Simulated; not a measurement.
**SnO$_{2}$: density, localisation and related maps**

Input file:

```
crystal:
  lattice:
    - [5.175256, 0.0, 0.0]
    - [0.0, 5.175256, 0.0]
    - [0.0, 0.0, 5.175256]
  atoms:
    - { symbol: Sn, position: [0.0, 0.5, 0.5] }
    - { symbol: Sn, position: [0.5, 0.5, 0.0] }
    - { symbol: Sn, position: [0.5, 0.0, 0.5] }
    - { symbol: Sn, position: [0.0, 0.0, 0.0] }
    - { symbol: O, position: [0.338902, 0.161098, 0.838902] }
    - { symbol: O, position: [0.161098, 0.838902, 0.338902] }
    - { symbol: O, position: [0.838902, 0.338902, 0.161098] }
    - { symbol: O, position: [0.661098, 0.661098, 0.661098] }
    - { symbol: O, position: [0.338902, 0.338902, 0.338902] }
    - { symbol: O, position: [0.161098, 0.661098, 0.838902] }
    - { symbol: O, position: [0.838902, 0.161098, 0.661098] }
    - { symbol: O, position: [0.661098, 0.838902, 0.161098] }
kpoints:
  mp_grid: { grid: [4, 4, 4] }
hamiltonian:
  xc: pbe
scf:
  occupations: { method: fermi_dirac, width: 0.02 }
relax:
  f_tol: 0.005
  cell: {}
output:
  write_density: true
  write_potential: true
  elf: true
  volumetric_format: npy
```

Below, planes, directions and counts refer to the conventional cell (a = 5.17 Å, b = 5.17 Å, c = 5.17 Å, α = 90.00°, β = 90.00°, γ = 90.00°).

The fields are those of the run's last geometry, not of the input's.

Space group Pa-3; a structure from a database of computed crystals, not necessarily the ambient phase; started from the database structure prototype, which need not be the ambient phase.

These are results of an electronic-structure code, DFT, PBE, plane waves, PAW, not measurements.

Core electrons are frozen (PAW), and the valence fields are smoothed inside the atomic spheres.

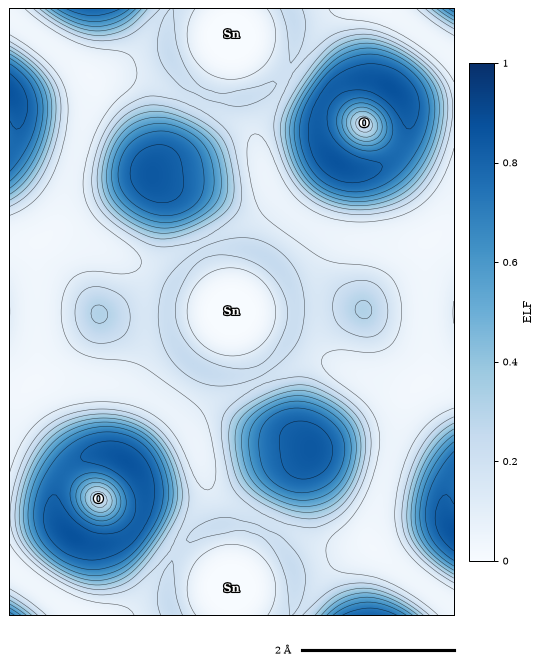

Figure 1. Electron localisation function on the (101) plane of the conventional cell.

### Read the bonding off the picture.

The section cuts through Sn and O sites. Atoms just off the plane (O, 0.7 Å away) can leave unmarked features too. Sn–O (2.11 Å): the ELF peaks at about 0.80 in the valence shell of O, 0.6 Å from its nucleus, and is about 0.25 at the midpoint: no shared electron pair shows on this line. The ELF also peaks beside O, away from the bonds: lone-pair regions.

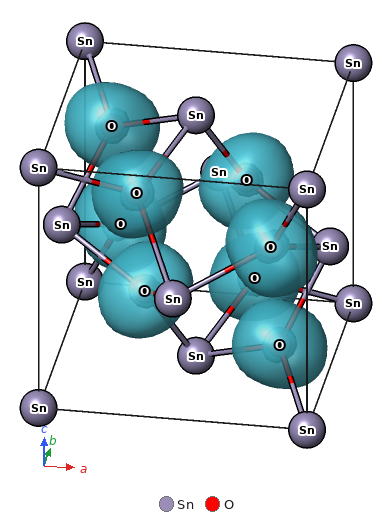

Figure 2. Isosurface of the electron localisation function at 0.65 (cyan), seen at an oblique angle. Core shells and regions of very low density are left out. Sticks mark near contacts.

### Where are the electrons localised?

At this value the surface marks out eight regions wrapped around O (the valence shell of each), counted in one cell of 12 atoms. Regions shared between cells count once.

### Does the calculation give a band gap?

It is gapped, with a Kohn–Sham gap of 0.60 eV on the k-point mesh, an upper bound to the gap of this method.

Run time: the PBE relaxation behind this (12 atoms in its input) took 19 s on one NVIDIA H100 GPU, with 2 threads of AMD EPYC 7R13 (Zen 3). The host was shared, so the time is rough. The program was a development build.
